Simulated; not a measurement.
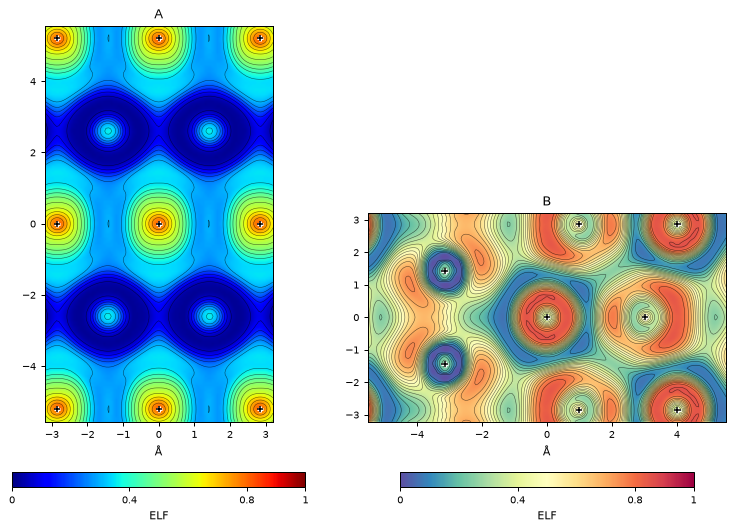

The ELF of 2 systems, each on a plane through atoms (crosses mark nuclei in the plane).

Level of theory: DFT PBE, spin-orbit coupling, plane waves, PAW.

System 1: YAlSi, the (100) plane of the conventional cell. Space group Cmcm.

System 2: Na$_{2}$Au, the (110) plane of the conventional cell. Space group I4/mcm.

```
Na Au
1.0
     7.36271    0.00000    0.00000
     0.00000    7.36271    0.00000
     0.00000    0.00000    5.70495
Na Au
8 4
Cartesian
  1.2708 4.9522 0.0000
  4.9522 1.2708 2.8525
  2.4105 1.2708 0.0000
  6.0919 4.9522 2.8525
  6.0919 2.4105 0.0000
  2.4105 6.0919 2.8525
  1.2708 2.4105 2.8525
  4.9522 6.0919 0.0000
  0.0000 0.0000 1.4262
  3.6814 3.6814 4.2787
  0.0000 0.0000 4.2787
  3.6814 3.6814 1.4262
```

> Match each panel to its system.

Panel A is system 2, Na$_{2}$Au: the plane holds Au. Au–Au (2.85 Å): the ELF is about 0.30 at the midpoint (no localised pair shows between them). Panel B is system 1, YAlSi: the plane holds Y, Al and Si. Y–Si (3.03 Å): the ELF peaks at about 0.80 in the valence shell of Si, 1.0 Å from its nucleus, and drops to about 0.15 between the two atoms.

Of two timed runs behind this (PBE single point with spin-orbit coupling; inputs of 6 atoms), the shorter took 1.8 min of wall time and the longer 3.1 min, on one thread of AMD EPYC 9R45 (Zen 5) or Intel Xeon Platinum 8124M (Skylake/Cascade Lake). The hosts were shared, so the times are rough. The program was a development build.
